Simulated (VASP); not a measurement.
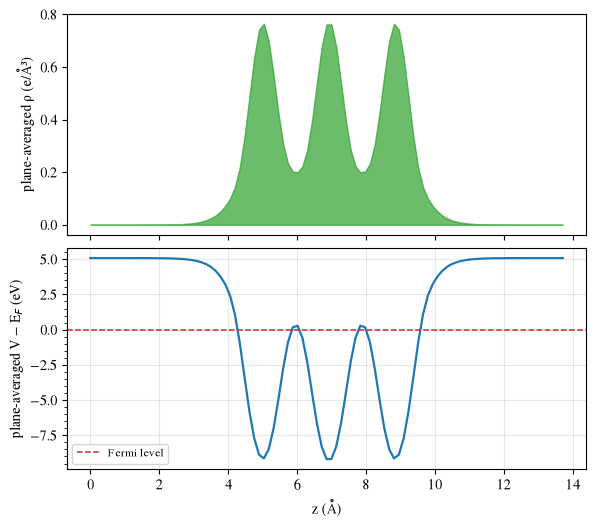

GaP (slab). Plane average of the electrostatic potential (local pseudopotential plus Hartree) felt by an electron and of the valence pseudo-density across the slab.

Not relaxed (largest force 1.7 eV/Å).

These are results of Kohn-Sham DFT of a periodic cell, LDA, VASP PAW LDA potentials, recommended (VASP), not measurements.

In a PAW calculation such maps are meaningful between the atoms, not at the nuclei.

How far above the Fermi level of the calculation is the vacuum level?

Answer. 5.1 eV.

What are the slab's thickness and the vacuum gap?

Answer. The outermost nuclei are 3.9 Å apart, in 3 atomic planes; the rest of the cell's height, 10.0 Å, is vacuum.

Cost: the VASP run behind this took 24 s of wall time on 2 MPI ranks of Intel Xeon Platinum 8488C (Sapphire Rapids). Launch command: `mpirun -np 2 vasp_std > vasp.out`. The host was shared with other jobs.
